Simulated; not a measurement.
# Nb2O5 (C2/m): relaxation of the atoms with PBE

Aim: the relaxation of the atoms of Nb2O5 with PBE.

Program: an electronic-structure code. These are calculated values, not measurements. Logs are shortened: lines on timing, memory, paths and dates and some standing lists are left out, and cuts for length are marked.

## (1) The cell of the first run

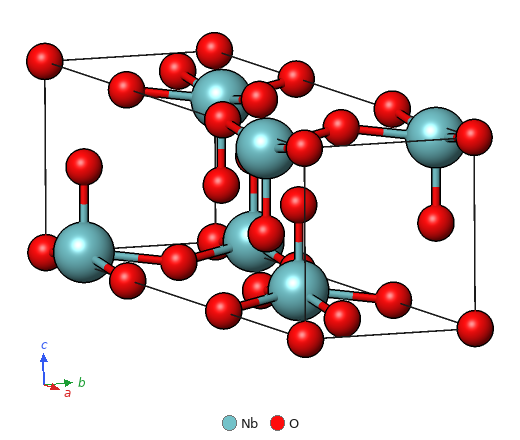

The structure, seen slightly off an axis (niobium teal, oxygen red).

The cell comes from a database or a generator and needn't be the stable form of this composition.

## (2) Relaxation of the atoms, PBE (strained by +4 %)

The input, input.yaml:

```yaml
crystal:
  lattice:
    - [6.7638924496, -1.9294121456, 0.0]
    - [6.7638924496, 1.9294121456, 0.0]
    - [-0.0611955972, 0.0, 4.0181868313]
  atoms:
    - { symbol: Nb, position: [0.14652102, 0.14652102, 0.06806072] }
    - { symbol: Nb, position: [0.85347898, 0.85347898, 0.93193928] }
    - { symbol: O, position: [0.31489838, 0.31489838, 0.99456797] }
    - { symbol: O, position: [0.68510162, 0.68510162, 0.00543203] }
    - { symbol: O, position: [0.0, 0.0, 0.0] }
    - { symbol: O, position: [0.149038, 0.149038, 0.51562655] }
    - { symbol: O, position: [0.850962, 0.850962, 0.48437345] }
hamiltonian:
  xc: pbe
  pseudopotentials: { kind: paw }
kpoints:
  mp_grid: { grid: [5, 5, 5] }
scf:
  occupations: { method: fermi_dirac, width: 0.05 }
output:
  forces: true
  stress: true
  eigenvalues: true
relax:
  f_tol: 0.01
  max_steps: 40
```

Potentials or basis: built-in PAW.

Command:

```sh
dft run input.yaml --threads 4 --pin off --max-ram 11264MiB --backend cpu --events-out ev --progress --plain --runs-dir out
```

Log:

```text
Warning: output.stress: scf.convergence.dr2_threshold = 1e-7 eV (the SCF's general default) is looser than the 7e-10 eV advised for a printed stress (1e-10 eV for each atom of the cell: 7). What an SCF threshold leaves in a stress goes as its square root, and in the free energy as the threshold itself, and one threshold admits the most on a small cell: of the crystals measured, under no hybrid functional and no lock of the moments, on runs that ended without the residual-converged pass, on stresses that held no estimate of that error, the worst erred by over 100 MPa in a component at 1e-7 eV an atom and by under 5 at 1e-10. Every solve of this run answers to scf.convergence.dr2_threshold, and the tensor of one is reported: a single SCF on the reported geometry and on this run's grids (its basis.xc_grid and basis.ecutrho_ratio typed), with scf.convergence.dr2_threshold at 7e-10 eV or tighter, prints it and tightens no other solve. Else set scf.convergence.dr2_threshold to 7e-10 eV or tighter. The threshold is an SCF's pass mark: one that does not reach it within its budget of iterations ends unconverged, or closes short of it on a stop that the run arms, and scf.convergence.dr2_threshold's page says what that costs each kind of run
Warning: RAYON_NUM_THREADS=4 ignored (pool sized by the plan → 4); use --threads N
Engine: dft, x86_64-unknown-linux-gnu
Pseudopotentials: kind: paw
Pseudopotential: Nb, paw, valence charge 13, recommended cutoff 420 eV (normal), Nb.paw
Pseudopotential: O, paw, valence charge 6, recommended cutoff 420 eV (normal), O.paw
Functional definition: PBE
  parameter kappa = 0.804
  parameter beta = 0.06672455060314922
  exchange = pbe_x(kappa = kappa, mu = beta*pi^2/3)
  correlation = pbe_c(beta = beta)
Crystal: 7 atoms, lattice volume = 104.877 Å³
Basis set: ecut = 420 eV, 2057 PW (Γ), exchange–correlation on 96×96×54 points (8 copies of the dense FFT grid, shifted against one another)
Bands: 35, of which v1, the nominal top of the filled ones, is band 28 counted from 1 (27 counted from 0)
Symmetry: 4 space group operations
Space group: C2/m (ITA 12), of the structure as read, at distance tolerance 4.7e-5 Å
k-points: 39 of 125
Non-local potential: Nb, projectors of the file, l = 0: 3, l = 1: 2, l = 2: 2, l = 3: 1
Non-local potential: O, projectors of the file, l = 0: 2, l = 1: 2, l = 2: 1
PAW form: soft (Blöchl's): semilocal exchange-correlation on the pseudo side does not see the compensation charge
PAW one-centre angular grid: Nb, 590 points (default); XC on 64 Gauss nodes
PAW one-centre angular grid: O, 110 points (default); XC on 64 Gauss nodes
Initial density: superposition of atomic densities (neutral atoms: chi_scale 0, normalization atom), corrected by the library's trained network
Initial wavefunctions: pseudopotential atomic-orbital guess
Functional: x = pbe(κ = 0.804, μ = 0.2195149727645171), c = pbe(β = 0.06672455060314922)
SCF iter   1: F=—  HF=-11947.794224 eV  |F-HF|=—  |Δ(HF+E_count)|=         —  Δρ=3.84e-3  dr2=1.13e-2  ethr=1.77e-3  ⟨swp⟩=6.1  Hψ=5564  notcnv=0
preconditioner: auto → Resta (q_TF=auto, 2.457 Å⁻¹)  ε∞=6.1  [insulator: Δε(μ)=2.245 eV  Ē_g=10.167 eV  σ=0.050 eV  W_gap=1.00  n_scr=30 (ndim 8)  ℏωp=22.9 eV  f_vac=0.173  D(μ)=0.00/eV (n_scr^D=0)  ε∞_Penn≈6.1]
SCF iter   2: F=—  HF=-11947.794708 eV  |F-HF|=—  |Δ(HF+E_count)|=   4.84e-4  Δρ=2.00e-3  dr2=2.46e-3  ethr=2.02e-5  ⟨swp⟩=2.1  Hψ=2325  notcnv=0  defer=1
SCF iter   3: F=—  HF=-11947.794611 eV  |F-HF|=—  |Δ(HF+E_count)|=   9.67e-5  Δρ=9.93e-4  dr2=6.10e-4  ethr=4.38e-6  ⟨swp⟩=2.0  Hψ=1873  notcnv=0  defer=1
SCF iter   4: F=—  HF=-11947.794866 eV  |F-HF|=—  |Δ(HF+E_count)|=   2.55e-4  Δρ=4.12e-4  dr2=1.52e-4  ethr=1.09e-6  ⟨swp⟩=2.4  Hψ=2092  notcnv=0  defer=1
[... 69 lines left out ...]
  E_kinetic    = 1651.836592
  E_local      = -4804.311707  (includes V_loc(G=0)·N_el)
  E_nonlocal   = 468.949214
  E_hartree    = 1719.626464
  E_xc         = -716.241436
  E_vxc        = -891.092285  (∫ρ·V_xc dr)
  E_paw        = -6932.877708  (= ΣΔE_a)
  E_vpaw       = -388.298196  (= ΣTr[D̂ρ^β])
  E_aug_tail   = 0.012156  (compensation charges beyond the density's cutoff)
  E_ewald      = -3334.876064
  E_smearing   = -0.000000  (= −TS)
  E_closure    = -0.000000  (closes the sum)
  Σ components = -11947.882489   (vs F -11947.882489, Δ=0.00e0)
--- Forces (eV/Å), atoms counted from 1 ---
  atom   1  Nb    -0.00330010     0.00000000     0.00044011
  atom   2  Nb     0.00330010    -0.00000000    -0.00044011
  atom   3  O     -0.00022850     0.00000000     0.00034695
  atom   4  O      0.00022850    -0.00000000    -0.00034695
  atom   5  O      0.00000000     0.00000000     0.00000000
  atom   6  O      0.00139798    -0.00000000     0.00120206
  atom   7  O     -0.00139798     0.00000000    -0.00120206
  max |Σ_I F_I| component: 2.17e-19 eV/Å
--- Stress (GPa, compression-positive) ---
      -10.408602       0.000000       0.191943
        0.000000      -6.948119      -0.000000
        0.191942      -0.000000      -2.261848
  P = ⅓ Tr σ = -6.5395 GPa (-65.395 kbar)
--- Band table (eV; the first three rows and the last of 39) ---
  k-point 0: bands = ["-49.3733", "-49.3613", "-25.6234", "-25.5530", "-25.5433", "-25.4277", "-25.4037", "-25.3900", "-11.8737", "-11.2899", "-10.9346", "-10.8862", "-10.8434", "1.2764", "1.3750", "1.3780", "2.7633", "2.9048", "3.4580", "3.5715", "3.6779", "3.9702", "4.0805", "4.0942", "4.2622", "4.5675", "4.6176", "4.7687", "8.0011", "8.2587", "8.3541", "9.5957", "10.0142", "10.6944", "10.7354"]
  k-point 1: bands = ["-49.3727", "-49.3608", "-25.6218", "-25.5929", "-25.5820", "-25.4263", "-25.4027", "-25.3887", "-11.8353", "-11.2696", "-10.8447", "-10.6382", "-10.5747", "1.2338", "1.3529", "1.3673", "2.1236", "2.5153", "2.7401", "2.8724", "3.4731", "3.6416", "3.7849", "3.8689", "4.2194", "4.3093", "4.4903", "4.8495", "8.5636", "8.9125", "9.0525", "9.9280", "10.1546", "10.7195", "11.2301"]
  k-point 2: bands = ["-49.3717", "-49.3598", "-25.6565", "-25.6446", "-25.6182", "-25.4239", "-25.4009", "-25.3865", "-11.7949", "-11.2528", "-10.8350", "-10.0849", "-9.9939", "0.6770", "0.9374", "1.3253", "1.3453", "1.4482", "1.8068", "2.6225", "3.1064", "3.3983", "3.4482", "3.5767", "3.9288", "4.3640", "4.3790", "5.2722", "9.1730", "9.8623", "10.1033", "10.6006", "10.6829", "10.8337", "11.8030"]
  k-point 38: bands = ["-49.3681", "-49.3611", "-25.6532", "-25.6469", "-25.5358", "-25.5147", "-25.4606", "-25.4156", "-11.4166", "-11.0871", "-10.8848", "-10.0584", "-10.0030", "0.5750", "0.6149", "0.9107", "1.0409", "1.9015", "1.9620", "2.2089", "2.8701", "3.0367", "3.3374", "3.6621", "4.0649", "4.9366", "4.9810", "5.2197", "8.5280", "9.5422", "9.8722", "10.2657", "10.3896", "10.7416", "10.8989"]
--- Relaxed structure (7 steps of the walk, 6 accepted, 0 SCFs on fresh bases) ---
  F+E_penalty+E_count = -11947.88248906 eV   max|allowed force component| = 3.300e-3 eV/Å
  atoms:
    - { symbol: Nb, position: [0.14350003363866085, 0.14350003363866085, 0.05259057745916705] }
    - { symbol: Nb, position: [0.8564999663613391, 0.8564999663613391, 0.947409422540833] }
    - { symbol: O, position: [0.3151140462274772, 0.3151140462274772, 1.001714710580426] }
    - { symbol: O, position: [0.6848859537725226, 0.6848859537725226, -0.0017147105804259568] }
    - { symbol: O, position: [5.216753173067958e-20, 5.216753173067958e-20, -6.16739962151242e-19] }
    - { symbol: O, position: [0.1461094835025531, 0.1461094835025531, 0.4969666522472185] }
    - { symbol: O, position: [0.8538905164974467, 0.8538905164974467, 0.5030333477527815] }
```

Wall time 12 s (4 threads of AMD EPYC 7R13 (Zen 3), shared host); peak memory 0.54 GiB.

What came out:

| Property | Result |
| --- | --- |
| Free energy | -11947.8825 eV |
| Energy gained by relaxing | 12.5 meV/atom |
| Ionic steps | 6 |
| Pressure after relaxing | -6.5 GPa |
| Largest force after relaxing | 0.003 eV/Å |
| Band gap on the k mesh | 2.39 eV, indirect (least direct gap 2.77 eV) |

Forces in eV/Å, atoms in the order of the input:
```
Nb  -0.003  0.000  0.000
Nb   0.003  0.000  0.000
O    0.000  0.000  0.000
O    0.000  0.000  0.000
O    0.000  0.000  0.000
O    0.001  0.000  0.001
O   -0.001  0.000 -0.001
```

Step by step:
```csv
step,energy change (eV),largest force (eV/Å)
1,0.0000,1.1628
2,-0.0810,0.1330
3,-0.0870,0.0748
4,-0.0874,0.0320
5,-0.0876,0.0033
6,-0.0876,0.0033
```

Final structure:
```cif
data_structure
_symmetry_space_group_name_H-M 'P 1'
_symmetry_Int_Tables_number 1
_cell_length_a 7.0337
_cell_length_b 7.0337
_cell_length_c 4.0187
_cell_angle_alpha 90.839
_cell_angle_beta 90.839
_cell_angle_gamma 31.842
_cell_volume 104.88
loop_
_atom_site_label
_atom_site_type_symbol
_atom_site_fract_x
_atom_site_fract_y
_atom_site_fract_z
_atom_site_occupancy
Nb1 Nb 0.14350 0.14350 0.05259 1
Nb2 Nb 0.85650 0.85650 0.94741 1
O1 O 0.31511 0.31511 0.00171 1
O2 O 0.68489 0.68489 0.99829 1
O3 O 0.00000 0.00000 0.00000 1
O4 O 0.14611 0.14611 0.49697 1
O5 O 0.85389 0.85389 0.50303 1
```

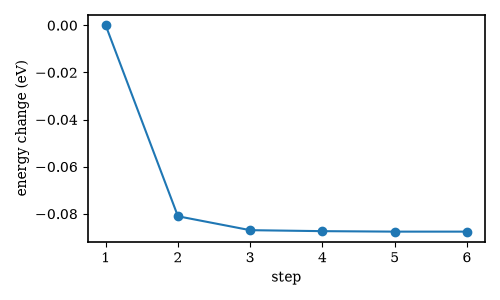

Energy along the run.

Caveat: odd divisions of the mesh miss points on the zone boundary, where band edges often lie, so the gap on the mesh can be too wide; the pressure holds a Pulay correction of +0.6 GPa for the finite cutoff; the thresholds are loose for stress.
